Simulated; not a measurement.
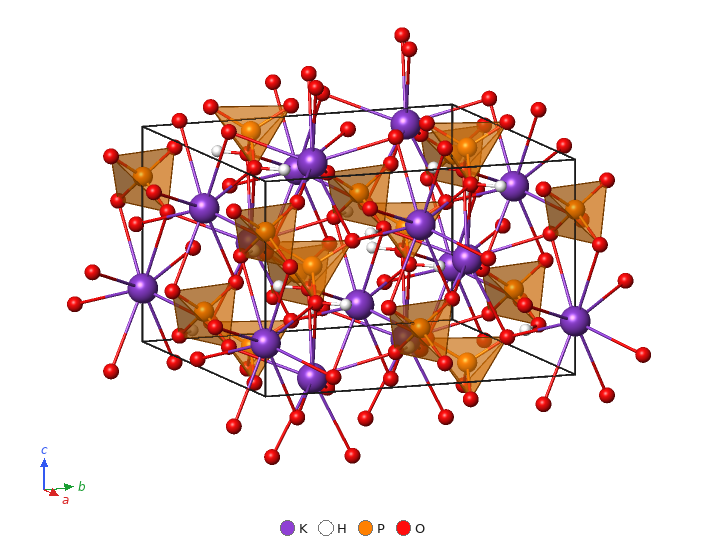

Drawn in the polyhedral manner and seen slightly off an axis. The edges of the conventional unit cell are marked. Some atoms of the next cells are drawn as well.

KPH2O4, space group Fdd2 (No. 43), a = 10.518 Å, b = 10.598 Å, c = 6.945 Å, α = 90.00°, β = 90.00°, γ = 90.00°. Its origin is a structure listed in the Materials Project. Earlier steps of the study may have refined or changed the cell and positions. An electronic-structure calculation with the program was run on it.

This one geometry was computed with an electronic-structure code (DFT, plane waves, PAW) at four levels of theory: HSE06, r2SCAN, PBE and PBE0. It was relaxed beforehand with r2SCAN.

**Which level gives the highest pressure at this volume, and what does that say about its equilibrium volume?**

Highest: PBE (4.1 GPa), which points to the largest equilibrium volume. Lowest, with the smallest volume: HSE06 (0.0 GPa), r2SCAN (0.0 GPa) and PBE0 (-0.1 GPa). Levels within 0.5 GPa of each other can't be told apart.

**How does the band gap change with the level of theory?**

PBE: a gap of 5.69 eV, direct; r2SCAN: a gap of 6.28 eV, direct; HSE06: a gap of 7.42 eV, indirect, though the smallest direct gap is only 3 meV larger; PBE0: a gap of 8.19 eV, indirect, though the smallest direct gap is only 4 meV larger.

**Collect the results in a table.**

| level | cutoff (eV) | k-mesh of the run's cell | gap (eV) | pressure (GPa) |
| --- | --- | --- | --- | --- |
| HSE06 | 420 | 4×4×4 | 7.42 | 0.0 |
| r2SCAN | 500 | 6×6×6 | 6.28 | 0.0 |
| PBE | 420 | 6×6×6 | 5.69 | 4.1 |
| PBE0 | 420 | 4×4×4 | 8.19 | -0.1 |

Gaps are taken on the k-mesh, the band path or extra points of each run.

Wall time of the runs with 16 atoms in the input: r2SCAN single point, 16 s; PBE band structure, 21 s; HSE06 single point, 1.7 min; PBE0 single point, 1.9 min. They ran on one NVIDIA H100 GPU, with 2 threads of AMD EPYC 7R13 (Zen 3). The times give a sense of scale, and aren't a controlled comparison. The hosts were shared, and the program was a development build.
